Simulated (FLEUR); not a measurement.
# Energy of BaTiO₃ along an even scaling of the cell

System: BaTiO₃ (5 atoms in the cell).
Method: Kohn-Sham DFT of a periodic cell, PBEsol, all-electron, no spin polarisation (FLEUR MaX-R8.1 (later development tree)).

The 7 runs differ only in the geometry, by an even scaling of the cell at fixed fractional positions. The structure derives from an entry of the Crystallography Open Database.

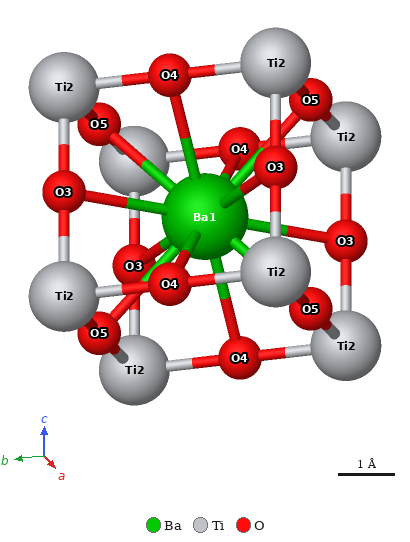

Figure 1. The structure of run 4 (ball-and-stick view of the cell of the calculation, seen at an oblique angle; atoms are numbered from 1 in the order of the input). An atom can appear more than once, as a periodic image.

## Input of run 4
```
<?xml version="1.0" encoding="UTF-8" standalone="no"?>
<fleurInput fleurInputVersion="0.39">
   <comment>
      BaTiO3                                                                                              
   </comment>
   <calculationSetup>
      <cutoffs Kmax="5.08" Gmax="15.7" GmaxXC="15.7" numbands="0"/>
      <scfLoop itmax="60" minDistance="0.00001" maxIterBroyd="15" imix="Anderson" alpha="0.05" precondParam="0.0" spinf="2.0" sdNocoIR="T"/>
      <coreElectrons ctail="T" frcor="F" kcrel="0" coretail_lmax="0"/>
      <xcFunctional name="PBEs" relativisticCorrections="F"/>
      <magnetism jspins="1"/>
      <soc l_soc="F" theta="0.0" phi="0.0" spav="F"/>
      <expertModes spex="0" secvar="F"/>
      <geometryOptimization l_f="T" forcealpha="1.0" forcemix="BFGS" epsdisp="0.0005" epsforce="0.0002"/>
      <ldaU l_linMix="F" mixParam="0.05" spinf="1.0"/>
   </calculationSetup>
   <cell>
      <bzIntegration valenceElectrons="50.0" mode="hist" fermiSmearingEnergy="0.00183747">
         <kPointListSelection listName="default-1"/>
         <!-- k-points included here -->
         <xi:include xmlns:xi="http://www.w3.org/2001/XInclude" href="kpts.xml"> </xi:include>
      </bzIntegration>
      <!-- symmetry operations included here -->
      <xi:include xmlns:xi="http://www.w3.org/2001/XInclude" href="sym.xml"> </xi:include>
      <bulkLattice scale="1.0">
         <bravaisMatrix>
            <row-1>    7.5702428551476002     0.0000000000000000     0.0000000000000000</row-1>
            <row-2>    0.0000000000000000     7.5702428551476002     0.0000000000000000</row-2>
            <row-3>    0.0000000000000000     0.0000000000000000     7.5702428551476002</row-3>
         </bravaisMatrix>
      </bulkLattice>
   </cell>
   <atomSpecies>
      <species name="Barium (Ba)" element="Ba" atomicNumber="56">
         <mtSphere radius="2.66" gridPoints="879" logIncrement="0.015"/>
         <atomicCutoffs lmax="10" lnonsphr="10"/>
         <electronConfig flipSpins="F">
            <coreConfig>(1s1/2) (2s1/2) (2p1/2) (2p3/2) (3s1/2) (3p1/2) (3p3/2) (4s1/2) (3d3/2) (3d5/2) (4p1/2) (4p3/2)</coreConfig>
            <valenceConfig>(5s1/2) (4d3/2) (4d5/2) (5p1/2) (5p3/2) (6s1/2)</valenceConfig>
         </electronConfig>
         <energyParameters s="6" p="5" d="4" f="4"/>
         <lo type="SCLO" l="0" n="5" eDeriv="0"/>
         <lo type="HELO" l="1" n="6" eDeriv="0"/>
         <lo type="HELO" l="1" n="6" eDeriv="1"/>
         <lo type="HELO" l="2" n="5" eDeriv="0"/>
         <lo type="HELO" l="2" n="5" eDeriv="1"/>
         <lo type="SCLO" l="3" n="4" eDeriv="2"/>
      </species>
      <species name="Titanium (Ti)" element="Ti" atomicNumber="22">
         <mtSphere radius="1.93" gridPoints="659" logIncrement="0.018"/>
         <atomicCutoffs lmax="8" lnonsphr="8"/>
         <electronConfig flipSpins="F">
            <coreConfig>(1s1/2) (2s1/2) (2p1/2) (2p3/2)</coreConfig>
            <valenceConfig>(3s1/2) (3p1/2) (3p3/2) (4s1/2) (3d3/2) (3d5/2)</valenceConfig>
            <stateOccupation state="(3d3/2)" spinUp="0.400000" spinDown="0.400000"/>
            <stateOccupation state="(3d5/2)" spinUp="0.600000" spinDown="0.600000"/>
         </electronConfig>
         <energyParameters s="4" p="4" d="3" f="4"/>
         <lo type="SCLO" l="0" n="3" eDeriv="0"/>
         <lo type="SCLO" l="1" n="3" eDeriv="0"/>
         <lo type="SCLO" l="1" n="3" eDeriv="1"/>
         <lo type="SCLO" l="2" n="3" eDeriv="2"/>
         <lo type="SCLO" l="3" n="4" eDeriv="2"/>
      </species>
      <species name="Oxygen (O)" element="O" atomicNumber="8">
         <mtSphere radius="1.47" gridPoints="503" logIncrement="0.021"/>
         <atomicCutoffs lmax="8" lnonsphr="8"/>
         <electronConfig flipSpins="F">
            <coreConfig>(1s1/2)</coreConfig>
            <valenceConfig>(2s1/2) (2p1/2) (2p3/2)</valenceConfig>
            <stateOccupation state="(2p1/2)" spinUp="0.666667" spinDown="0.666667"/>
            <stateOccupation state="(2p3/2)" spinUp="1.333333" spinDown="1.333333"/>
         </electronConfig>
         <energyParameters s="2" p="2" d="3" f="4"/>
         <lo type="SCLO" l="0" n="2" eDeriv="2"/>
         <lo type="SCLO" l="1" n="2" eDeriv="2"/>
         <lo type="SCLO" l="2" n="3" eDeriv="2"/>
      </species>
   </atomSpecies>
   <atomGroups>
      <atomGroup species="Barium (Ba)">
         <relPos label="                   1">1.000/2.000 1.000/2.000 1.000/2.000</relPos>
         <force calculate="T" relaxXYZ="TTT"/>
      </atomGroup>
      <atomGroup species="Titanium (Ti)">
         <relPos label="                   2">.0000000000 .0000000000 .0000000000</relPos>
         <force calculate="T" relaxXYZ="TTT"/>
      </atomGroup>
      <atomGroup species="Oxygen (O)">
         <relPos label="                   3">.0000000000 .0000000000 1.000/2.000</relPos>
         <relPos label="                   4">.0000000000 1.000/2.000 .0000000000</relPos>
         <relPos label="                   5">1.000/2.000 .0000000000 .0000000000</relPos>
         <force calculate="T" relaxXYZ="TTT"/>
      </atomGroup>
   </atomGroups>
   <output dos="F" band="F" slice="F">
      <checks vchk="F" cdinf="F"/>
      <bandDOS minEnergy="-.5*Htr" maxEnergy="0.5*Htr" sigma="0.015" storeEVData="T"/>
      <vacuumDOS vacdos="F" integ="F" star="F" nstars="0" locx1="0.0" locy1="0.0" locx2="0.0" locy2="0.0" nstm="0" tworkf="0.0"/>
      <unfoldingBand unfoldBand="F" supercellX="1" supercellY="1" supercellZ="1"/>
      <plotting iplot="0" polar="F">
         <plot TwoD="T" vec1="  1.0  0.0  0.0" vec2="  0.0  1.0  0.0" vec3="  0.0  0.0  1.0" zero="  0.0  0.0  0.0" file="plot"/>
      </plotting>
      <chargeDensitySlicing numkpt="0" minEigenval="0.0" maxEigenval="0.0" nnne="0" pallst="F"/>
      <specialOutput eonly="F"/>
      <moessbauerParams electricFieldGradient="T" isomerShift="T" coreHyperfine="T" valenceHyperfine="T"/>
      <magneticCircularDichroism mcd="F" energyLo="-10.0" energyUp="0.0"/>
   </output>
  <!-- We include the file relax.xml here to enable relaxations (see documentation) -->
  <xi:include xmlns:xi="http://www.w3.org/2001/XInclude" href="relax.xml"> <xi:fallback/> </xi:include>
</fleurInput>
```

Command:
```bash
inpgen -f crystal.txt -profile fastHighL; mpirun -n 4 fleur_MPI -pe_per_kpt 1
```

Run 5 has the same physical settings and fractional positions; its lattice vectors (Å) are:
```
   4.032531    0.000000    0.000000
   0.000000    4.032531    0.000000
   0.000000    0.000000    4.032531
```

## Results, with one run withheld

```csv
run,volume per atom (Å³),"free energy per atom, from the lowest run given (meV)",gap on the mesh (eV)
1,12.086,8.36,1.91
2,12.343,0.92,1.90
3,12.601,0.00,1.86
4,12.858,4.90,1.82
5,13.115,?,?
6,13.372,29.29,1.73
7,13.629,47.83,1.69
```

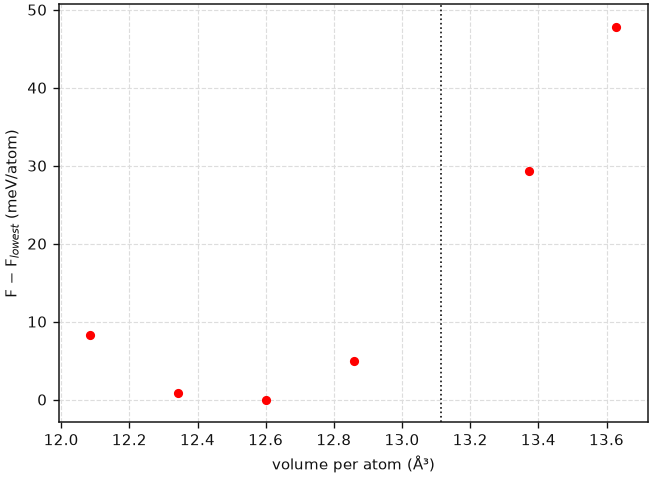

Figure 2. Free energy per atom of the runs given; the dotted line marks run 5.

Fit the runs given and predict run 5.

A cubic polynomial in V^(−2/3) (the Birch–Murnaghan form), fitted to the 6 runs given, misses them by at most 0.03 meV per atom. With x = V^(−2/3) − 0.18279 Å⁻², it reads F = 3.2037 − 2557.5 x + 4.5569e+05 x² + 1.0602e+06 x³ (meV per atom). At run 5 it gives 14.83 meV per atom, and the run itself gives 14.81. The fit has its minimum at 12.510 Å³ per atom, where V d²F/dV² gives 182 GPa: the bulk modulus at this level, since symmetry fixes the shape and the positions. The gap on the mesh goes, without turning, from 1.91 eV in run 1 to 1.69 eV in run 7; run 5 has 1.77 eV. These are gaps of this functional on this mesh, which can miss the band edges; they aren't the measured gap.

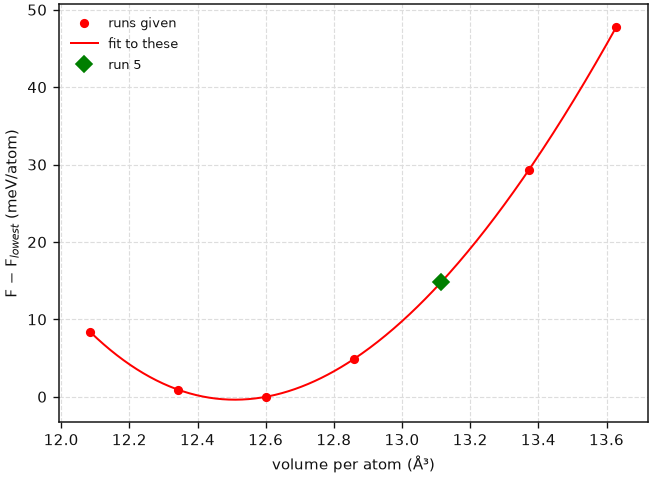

Figure 3. The fit and the withheld run.

## Output (run 5)
```
Welcome to FLEUR        (www.flapw.de)
      MaX-Release 8.1          (www.max-centre.eu)

 ========== k-point set info ==========
 Selected k-point list: default-1
 k-point list type: mesh
 7 x 7 x 7
 Number of k points: 20

 ------------Calculation Setup---------------------------
 Number of MPI-tasks      :            4
 Number of PE/node        :            4
 Number of OMP-threads    :            1
 Using exactly            1  PE per kpt
 Using exactly            1  PE per kpt
 Using exactly            1  PE per kpt
 Using exactly            1  PE per kpt
 k-points in parallel     :            4
 pe's per k-point         :            1
 No of k-point loops      :            5
 Eigenvalue solver        :       lapack
 Number of basis functions:         1202
 Approximate size of matrices (H+S) per k-point:         0.022 GB
 --------------------------------------------------------

 Iteration:     1   Distance:      27.21475036 me/bohr^3

 Iteration:     2   Distance:      22.51408996 me/bohr^3

 Iteration:     3   Distance:       8.08285603 me/bohr^3

 Iteration:     4   Distance:       7.66727499 me/bohr^3

 Iteration:     5   Distance:       4.56691362 me/bohr^3

 Iteration:     6   Distance:       2.01707171 me/bohr^3

 Iteration:     7   Distance:       0.89622150 me/bohr^3

 Iteration:     8   Distance:       0.54492869 me/bohr^3

 Iteration:     9   Distance:       0.08611257 me/bohr^3

 Iteration:    10   Distance:       0.04282436 me/bohr^3

 Iteration:    11   Distance:       0.02990894 me/bohr^3

 Iteration:    12   Distance:       0.02476735 me/bohr^3

 Iteration:    13   Distance:       0.01419913 me/bohr^3

 Iteration:    14   Distance:       0.00066706 me/bohr^3

 Iteration:    15   Distance:       0.00045956 me/bohr^3

 Iteration:    16   Distance:       0.00041832 me/bohr^3

 Iteration:    17   Distance:       0.00016784 me/bohr^3

 Iteration:    18   Distance:       0.00010926 me/bohr^3

 Iteration:    19   Distance:       0.00001987 me/bohr^3

 Iteration:    20   Distance:       0.00000610 me/bohr^3

 ********************************************************************
 Run finished successfully
 Stop message:
   all done
 ********************************************************************
```

Wall-clock times with 5 atoms in the input: PBEsol equation of state (6 runs), 67 to 78 s each; PBEsol single point, 88 s. They ran on 4 MPI ranks of Arm Neoverse V1. Each time covers all that its run computed. The hosts were shared, so the times are rough.
